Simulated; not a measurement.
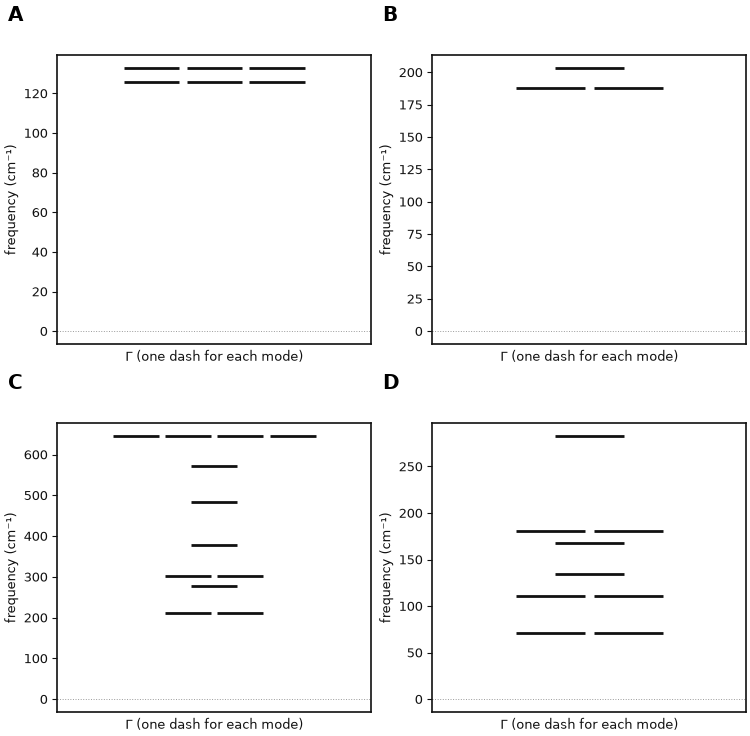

Each panel shows the zone-centre optical phonon frequencies (the three acoustic modes are left out) for one of these solids: In₂Au, Fm-3m (No. 225), 22.1 Å³/atom; MgAl₂C₂, P-3m1 (No. 164), 11.3 Å³/atom; TiCd, P4/nmm (No. 129), 17.2 Å³/atom; TiRh, P4/mmm (No. 123), 14.1 Å³/atom.

Method: harmonic phonon frequencies at the zone centre with atoms at rest in the given cell, without the long-range term of polar modes, the three translations left out, imaginary frequencies are negative; plane waves with PAW datasets, Γ-centred k mesh. Level: LDA, no spin polarisation.

Question: Which panel belongs to which solid?

Answer: A is In₂Au (modes from 125.6 to 132.6 cm⁻¹); B is TiRh (modes from 187.9 to 203.0 cm⁻¹); C is MgAl₂C₂ (modes from 211.6 to 649.0 cm⁻¹); D is TiCd (modes from 70.6 to 282.3 cm⁻¹).

For In₂Au, limits of the calculation: metal sensitive to the k mesh.

For TiCd, limits of the calculation: metal sensitive to the k mesh.

For TiRh, limits of the calculation: bands taken in; metal sensitive to the k mesh.

Time and hardware: 4 timed runs behind this (LDA phonon) took 79 s to 4 min of wall time each, on one thread of various AMD EPYC and Arm Neoverse processors. The hosts were shared with other jobs. The program was a development build.
